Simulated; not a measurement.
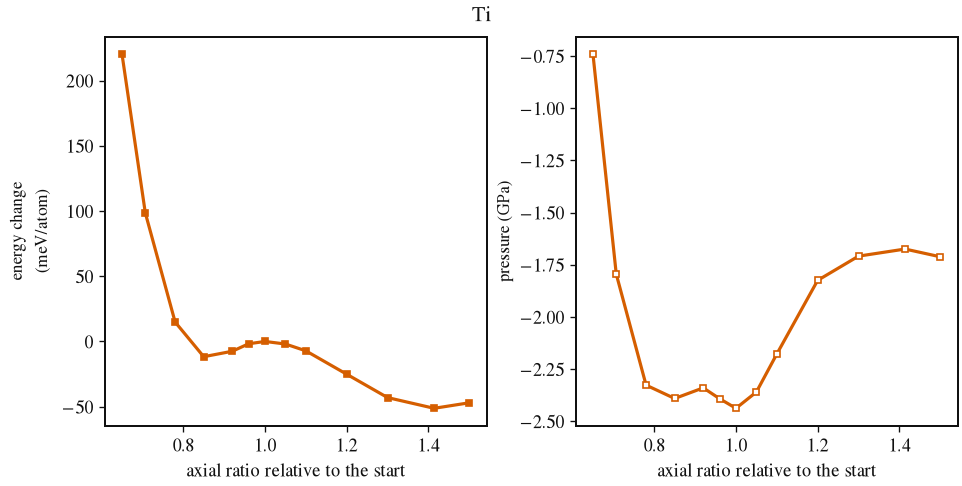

Plotted: energy change and pressure against relative axial ratio for Ti, space group Im-3m (No. 229).

Starting cell:
```yaml
crystal:
  lattice:
    - [-1.64100, 1.64100, 1.64100]
    - [1.64100, -1.64100, 1.64100]
    - [1.64100, 1.64100, -1.64100]
  atoms:
    - { symbol: Ti, position: [0.00000, 0.00000, 0.00000] }
```

Computed with an electronic-structure code: deformation of a crystal at fixed volume, lengths along the axis scaled against those across it, fractional coordinates fixed, by plane-wave density functional theory with PAW datasets, free energies less that of the undisturbed cell, pressure positive in compression; scalar-relativistic. Level: PBE, no spin polarisation.

- wave cutoff: 350 eV
- k mesh: 22×22×22
- occupations: Gaussian
- smearing width: 0.15 eV
- k shift: (0, 0, 0) (mesh steps)
- start: as given
- path: tetragonal
- axis direction: (0, 0, 1) (Cartesian unit vector)

Question: Where is the energy change lowest, and are there other minima?

Answer: The lowest computed point is at relative axial ratio 1.414 (−51 meV/atom); there is a further local minimum at 0.850 (−12 meV/atom); the curve passes over a maximum at 1.000 (0 meV/atom).

Question: What does the pressure do across the range?

Answer: It goes from −0.742 GPa at relative axial ratio 0.650 to −1.712 GPa at 1.500, not monotonically, with a low of −2.438 GPa at 1.000.

Limits of the calculation: cutoff under the advised one; reference crystal is not relaxed.

Cost: 13 of the runs behind this (PBE single point) needed 2.9 to 7.9 s of wall time each (median 7.4 s), on one thread of Intel Xeon Platinum 8259CL (Skylake/Cascade Lake). Launch command: `dft run input.yaml --threads 1 --pin off --max-ram 2560MiB --backend cpu --events-out ev --progress --plain --runs-dir out`. The hosts were shared, so the times are rough. The program was a development build.
